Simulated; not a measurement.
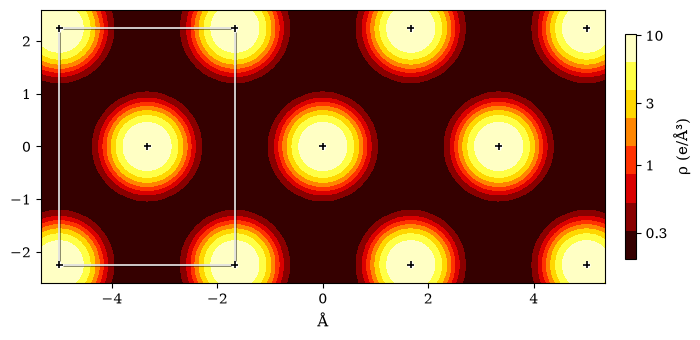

The valence charge density (pseudo) on a plane through atoms (crosses mark nuclei in the plane).

The calculation used an electronic-structure code, DFT r2SCAN, scalar-relativistic, plane waves, PAW.

Candidates:
A. Ti, a = 3.17 Å, b = 3.17 Å, c = 3.33 Å, α = 90.00°, β = 90.00°, γ = 90.00°. Space group I4/mmm; changed on purpose from its base cell (strain -0.025 along x and y, +0.025 along z, atoms carried along); computed pressure about 3 GPa in this cell; computed without spin polarisation.
B. TaO₂, a = 3.01 Å, b = 3.01 Å, c = 5.28 Å, α = 90.00°, β = 90.00°, γ = 120.00°. Space group P-3m1; started from the cadmium iodide (1T) prototype, which need not be the ambient phase; computed without spin polarisation.

**Which candidate gave the map?**

Candidate A: Ti on the (110) plane of the conventional cell, which holds Ti. Ti–Ti (2.79 Å): ρ is about 0.19 e/Å³ halfway.

Of two timed runs behind this (r2SCAN single point), the shorter needed 17 s of wall time and the longer 24 s, on 1 to 2 threads of Intel Xeon Platinum 8488C (Sapphire Rapids). The hosts were shared, so the times are rough. The program was a development build.
